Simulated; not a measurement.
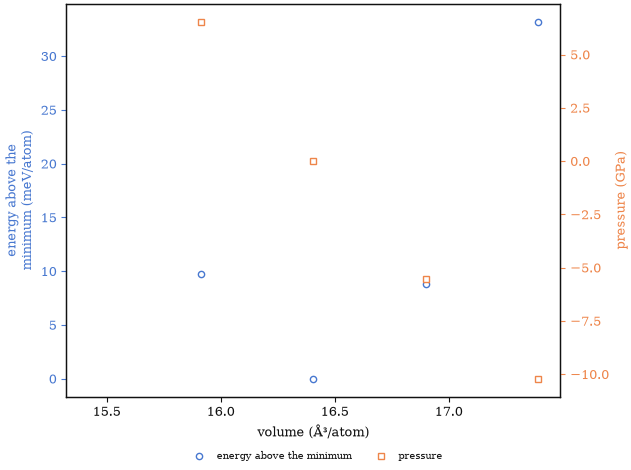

Plotted: energy above the minimum and pressure against volume for ZrAsRu, space group P-62m (No. 189).

Cell as given: a = 6.590 Å, b = 6.590 Å, c = 3.926 Å, α = 90.00°, β = 90.00°, γ = 120.00°; 9 atoms.

Calculation: third-order Birch-Murnaghan fit to density functional energies at scaled volumes of the given relaxed cell, shape and atoms relaxed at each volume (as far as symmetry leaves them free); energies count from the fitted minimum; plane waves with PAW datasets, Γ-centred k mesh. Level: r2SCAN, no spin polarisation.

```
       setting     value
   wave cutoff    500 eV
        k mesh    6×6×10
   occupations  Gaussian
smearing width    0.1 eV
```

The point at volume 15.422 Å³/atom is left out of the plot. What does the calculation give there?

| volume (Å³/atom) | energy above the minimum (meV/atom) | pressure (GPa) |
| --- | --- | --- |
| 15.422 | 41.3 | 14.27 |

Wall times with 9 atoms in the input, where recorded: r2SCAN fixed-volume relaxation (4 runs), 3.4 to 3.9 min each; r2SCAN cell relaxation, 4.3 min. They ran on 2 threads of Arm Neoverse V1. This isn't a like-for-like benchmark. The hosts were shared, and the program was a development build.
